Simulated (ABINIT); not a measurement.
Run report: ZrS, geometry relaxation (part 3 of 3)

Continued. System: ZrS (2 atoms in the cell). Method: Kohn-Sham DFT of a periodic cell, LDA, PseudoDojo NC SR LDA v0.4.1 standard, no spin polarisation (ABINIT 10.8.3); cutoff 952.4 eV, 7×7×7 k-mesh, fermi-dirac of 0.05 eV. The structure derives from an entry of the Crystallography Open Database.

Geometry of the input (Å; fractional positions):
```
0.0000  2.6250  2.6250
2.6250  0.0000  2.6250
2.6250  2.6250  0.0000
Zr 0.0000  0.0000  0.0000
S  0.5000  0.5000  0.5000
```

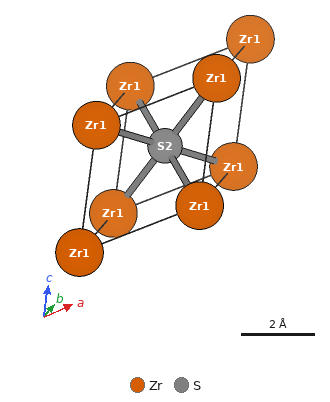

**Figure 1.** The geometry at step 4 of the log (ball-and-stick view of the cell of the calculation, seen slightly off an axis; atoms are numbered from 1 in the order of the input).

**Trajectory as extended XYZ, continued**
```
2
Lattice="0.0000 2.5681 2.5681 2.5681 0.0000 2.5681 2.5681 2.5681 0.0000" Properties=species:S:1:pos:R:3:forces:R:3 step=3 energy=-1683.29202
Zr    0.0000    0.0000    0.0000    0.0000   0.0000   0.0000
S     2.5681    2.5681    2.5681    0.0000   0.0000   0.0000
2
Lattice="0.0000 2.5679 2.5679 2.5679 0.0000 2.5679 2.5679 2.5679 0.0000" Properties=species:S:1:pos:R:3:forces:R:3 step=4 energy=-1683.29202
Zr    0.0000    0.0000    0.0000    0.0000   0.0000   0.0000
S     2.5679    2.5679    2.5679    0.0000   0.0000   0.0000
```

**Key numbers**

| quantity | value |
| --- | --- |
| outcome | converged |
| space group (tolerance 0.01 Å) | Fm-3m (225) |
| electrons treated | 18 |
| free energy | −1683.2920 eV |
| Fermi energy | 12.211 eV |
| gap on the k-point mesh | none (metallic) |
| pressure | 0.00 GPa |
| final volume | 33.87 Å³ |
| largest force (length of the vector) at the end | under 0.001 eV/Å |
| final cell | a = 3.632 Å, b = 3.632 Å, c = 3.632 Å, α = 60.00°, β = 60.00°, γ = 60.00° |
| hardware | 1 thread of Intel Xeon @ 2.50GHz (Skylake/Cascade Lake), 32 GiB of memory available, shared host |
| wall time | 2.7 min |
| peak memory | 0.09 GiB |
